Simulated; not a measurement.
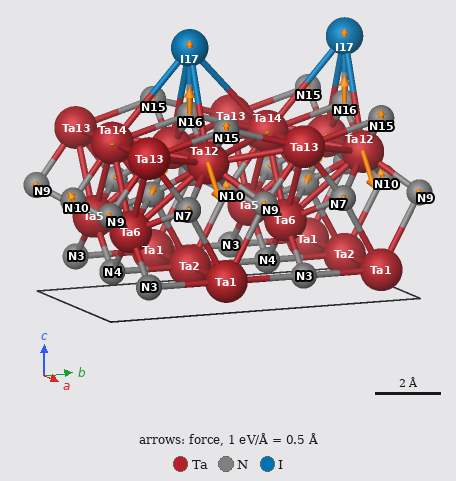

Starting geometry of a slab of composition Ta8IN8 (cut from the P6/mmm phase) with the computed forces as orange arrows. The picture is a ball-and-stick view of the 1 × 2 repeat of the cell, outlined in the plane, without the vacuum (origin shifted), seen slightly off an axis.

Case: I put at a top N site. The slab is the (1 0 0) face of TaN with I on it. 6 atoms are held fixed.

Computed with DFT PBE+D3(BJ), scalar-relativistic, plane waves, PAW.

Input
```yaml
crystal:
  lattice:
    - [5.8233577979, 0.0, 0.0]
    - [0.0, 5.2151409708, 0.0]
    - [0.0, 0.0, 23.516444565]
  atoms:
    - { symbol: Ta, position: [0.0, 0.5, 0.3614491968] }
    - { symbol: Ta, position: [0.5, 0.5, 0.3614491968] }
    - { symbol: "N", position: [0.0, 0.0, 0.3614491968] }
    - { symbol: "N", position: [0.5, 0.0, 0.3614491968] }
    - { symbol: Ta, position: [0.25, 0.0, 0.4254674423] }
    - { symbol: Ta, position: [0.75, 0.0, 0.4254674423] }
    - { symbol: "N", position: [0.0, 0.2527834244, 0.4612213322] }
    - { symbol: "N", position: [0.5, 0.2527834244, 0.4612213322] }
    - { symbol: "N", position: [0.0, 0.7472165756, 0.4612213322] }
    - { symbol: "N", position: [0.5, 0.7472165756, 0.4612213322] }
    - { symbol: Ta, position: [0.25, 0.5, 0.5094228525] }
    - { symbol: Ta, position: [0.75, 0.5, 0.5094228525] }
    - { symbol: Ta, position: [0.0, 0.0, 0.5341708782] }
    - { symbol: Ta, position: [0.5, 0.0, 0.5341708782] }
    - { symbol: "N", position: [0.0, 0.5, 0.5646361105] }
    - { symbol: "N", position: [0.5, 0.5, 0.5646361105] }
    - { symbol: I, position: [0.5, 0.5, 0.6539353238] }
basis:
  ecutwfc: 420
kpoints:
  mp_grid: { grid: [5, 6, 1] }
hamiltonian:
  xc: pbe
  dispersion: d3bj
scf:
  occupations: { method: gaussian, width: 0.1 }
output:
  forces: true
  eigenvalues: true
  write_density: true
  write_potential: true
  elf: true
  volumetric_format: npy
relax:
  adjacent_minimum: "off"
  f_tol: 0.03
  max_steps: 70
  constraints: [{ sites: [0, 1, 2, 3, 4, 5] }]
efield:
  axis: 3
  dipole_correction: true
  ramp_width: 0.04
```

Run as
```bash
dft run input.yaml --threads 2 --pin off --max-ram 5120MiB --backend cpu --events-out ev --progress --plain --runs-dir out
```

### What follows when this structure is relaxed?

It isn't relaxed: the largest force vector, on Ta atoms, is 2.81 eV/Å. The final displacements follow the starting forces only in part (cosine between the two patterns 0.36). The largest moves, 0.25 Å, are those of N8 and N10. N8 goes at 24° to the normal (+c side). Largest moves by element: N 0.25 Å, Ta 0.24 Å, I 0.07 Å. The lattice vectors keep their values. Near-neighbour distances that change, for instance: Ta2–N10 2.677 → 2.923 Å, Ta5–Ta13 2.942 → 3.155 Å, Ta14–I17 3.838 → 3.626 Å, Ta1–N7 2.677 → 2.887 Å. Among the angles between lasting bonds that change: Ta13–N15–Ta13 149.3° → 161.9°, Ta14–N16–Ta14 149.3° → 160.6°, Ta1–N7–Ta11 99.5° → 89.5°. After 7 geometry steps the energy has fallen by 0.582 eV per cell of the calculation. The largest force component goes from 2.1 to 0.0053 eV/Å.

Limits of the set-up: the cell has an odd number of electrons but was run without spin polarisation; the periodic images lie only 5.2 Å apart, so the values are limited by the cell's size.

Timing: the PBE+D3(BJ) relaxation behind this (17 atoms in its input) took 12 min (wall time) on 2 threads of Intel Xeon at 2.5 GHz (Skylake/Cascade Lake), with a peak memory of 1.5 GiB. The host was shared with other jobs. The program was a development build.
